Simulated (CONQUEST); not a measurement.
**Energy of BeB2 along an even scaling of the cell**

System: BeB2 (6 atoms in the cell).
Method: Kohn-Sham DFT of a periodic cell, PBE, PseudoDojo NC PBE, no spin polarisation (CONQUEST 1.3).

The 7 runs differ only in the geometry, by an even scaling of the cell at fixed fractional positions. The structure derives from a Materials Project entry.

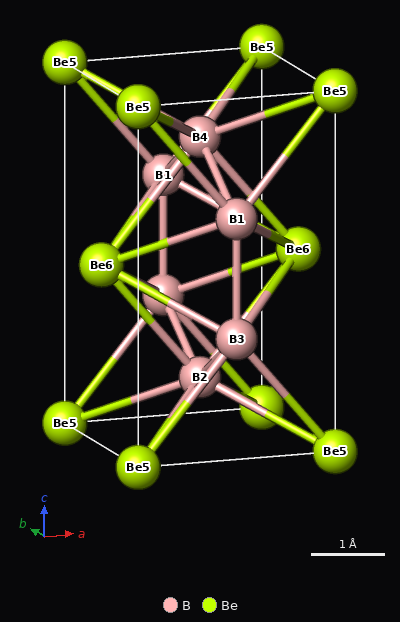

Figure 1. The structure of run 4 (ball-and-stick view of the cell of the calculation, seen slightly off an axis; atoms are numbered from 1 in the order of the input).

**Input of run 4**
```
IO.Title BeB2
IO.Coordinates coords.dat
IO.FractionalAtomicCoords T
IO.Iprint 2
IO.Iprint_init 1
General.NumberOfSpecies 2
General.PseudopotentialType hamann
AtomMove.TypeOfRun static
AtomMove.FullStress T
Grid.PointsAlongX 32
Grid.PointsAlongY 32
Grid.PointsAlongZ 48
DM.SolutionMethod diagon
Diag.MPMesh T
Diag.GammaCentred T
Diag.MPMeshX 9
Diag.MPMeshY 9
Diag.MPMeshZ 5
Diag.kT 0.00183747
minE.SCTolerance 1e-6
SC.MaxIters 100
IO.AtomChargeOutput T
%block ChemicalSpeciesLabel
1 10.810 B
2 9.010 Be
%endblock
```

Command:
```bash
OMP_NUM_THREADS=1 Conquest
```

Lattice vectors (Å) and fractional positions of run 4:
```
   2.877335    0.000000    0.000000
   0.000000    2.929690    0.000000
   0.000000    0.000000    5.074373
B   0.500000  0.000000  0.666667
B   0.500000  0.500000  0.166667
B   0.500000  0.000000  0.333333
B   0.500000  0.500000  0.833333
Be  0.000000  0.000000  0.000000
Be  0.000000  0.500000  0.500000
```

Run 6 has the same physical settings and fractional positions; its lattice vectors (Å) are:
```
   2.915199    0.000000    0.000000
   0.000000    2.968243    0.000000
   0.000000    0.000000    5.141148
```

**Results, with one run withheld**

```csv
run,volume per atom (Å³),"free energy per atom, from the lowest run given (meV)",pressure (GPa)
1,6.701,22.05,15.33
2,6.844,10.54,10.53
3,6.987,3.34,5.86
4,7.129,0.00,1.79
5,7.272,0.18,−2.05
6,7.414,?,?
7,7.557,9.88,−8.84
```

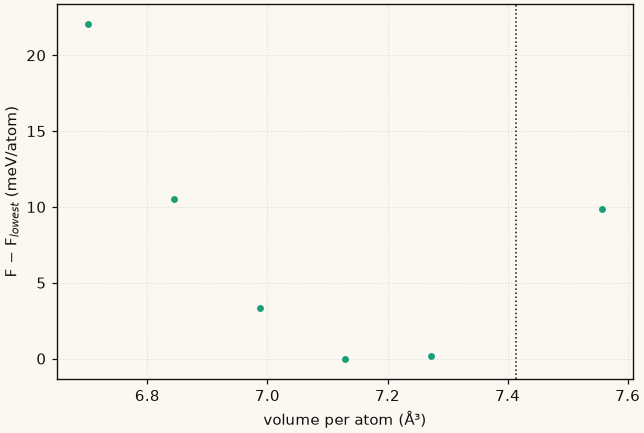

Figure 2. Free energy per atom of the runs given; the dotted line marks run 6.

What should run 6 give?

A cubic polynomial in V^(−2/3) (the Birch–Murnaghan form), fitted to the 6 runs given, misses them by at most 0.01 meV per atom. With x = V^(−2/3) − 0.27141 Å⁻², it reads F = 0.89293 + 810.43 x + 1.3347e+05 x² − 75349 x³ (meV per atom). At run 6 it gives 3.55 meV per atom, and the run itself gives 3.50. The slope of the fit gives a pressure −dF/dV of −5.49 GPa there, and the run prints −5.52 GPa. The fit has its minimum at 7.192 Å³ per atom, where V d²F/dV² gives 191 GPa. Cell shape and fractional positions are held, so this is the stiffness under even scaling; the relaxed bulk modulus wasn't computed.

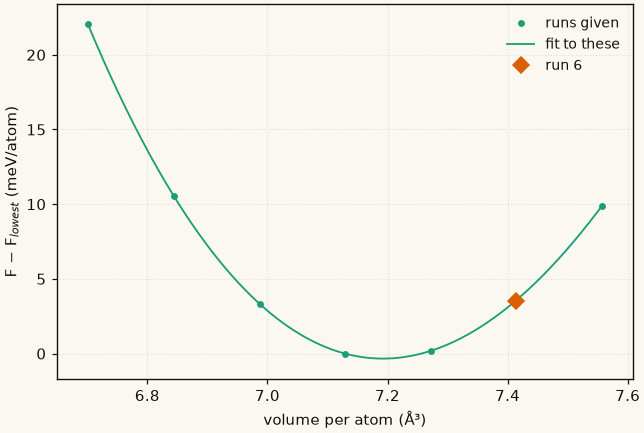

Figure 3. The fit and the withheld run.

**Some lines of the output (run 6)**
```
[...]
          DFT Total Energy                 :       -39.557900734143786 Ha
          Free Energy (E-TS)               :       -39.609964078794377 Ha
          DFT Total Energy                 :       -39.608561986174657 Ha
          Free Energy (E-TS)               :       -39.609448294122117 Ha
          DFT Total Energy                 :       -39.609089602793603 Ha
          Free Energy (E-TS)               :       -39.609470303364681 Ha
          DFT Total Energy                 :       -39.609117349090660 Ha
          Free Energy (E-TS)               :       -39.609464780817866 Ha
          DFT Total Energy                 :       -39.609117964671945 Ha
          Free Energy (E-TS)               :       -39.609463996825212 Ha
          DFT Total Energy                 :       -39.609117563439163 Ha
      | Free Energy as E-TS      =       -39.609463996825212 Ha
      |* DFT total energy        =       -39.609117563439163 Ha
    force: Average pressure:     -5.52264897 GPa
```

Notes: With a small basis of atomic orbitals these values can differ much from converged plane-wave results.

Run times: 7 timed runs behind this (PBE equation of state) took 73 to 87 s of wall time each (median 76 s), on one thread of AMD EPYC 9B45 (Zen 5). The hosts were shared with other jobs, which can slow a run.
